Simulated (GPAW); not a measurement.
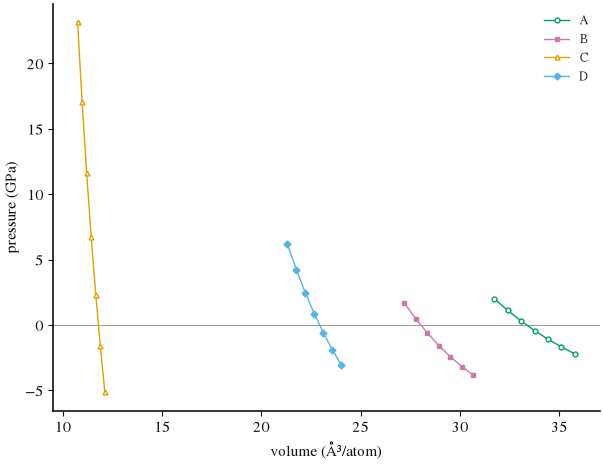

The figure shows the pressure against volume, with one curve for each compound, for AlAs, CdSe, GaN and MgTe (all in space group F-43m (No. 216)). The labels are replaced by letters.

Calculation (GPAW 26.7.0): PAW DFT in plane waves, on a grid or in atomic orbitals, no spin polarisation; energies at scaled volumes of the given cell, shape and fractions fixed, counted from the fit's minimum, third-order Birch-Murnaghan fit. Level: PBEsol.

```json
{"setting": "occupations", "value": "Fermi–Dirac"}
{"setting": "smearing width", "value": "0.05 eV"}
{"setting": "potentials", "value": "PAW data sets made by gpaw setup for the functional"}
```

> Which letter stands for which compound?

A: MgTe; B: CdSe; C: GaN; D: AlAs.

Run times: 4 timed runs behind this (PBEsol equation of state; inputs of 2 atoms) took 48 to 75 s of wall time each, on one thread of various AMD EPYC and Arm Neoverse processors. The hosts were shared with other jobs, which can slow a run.
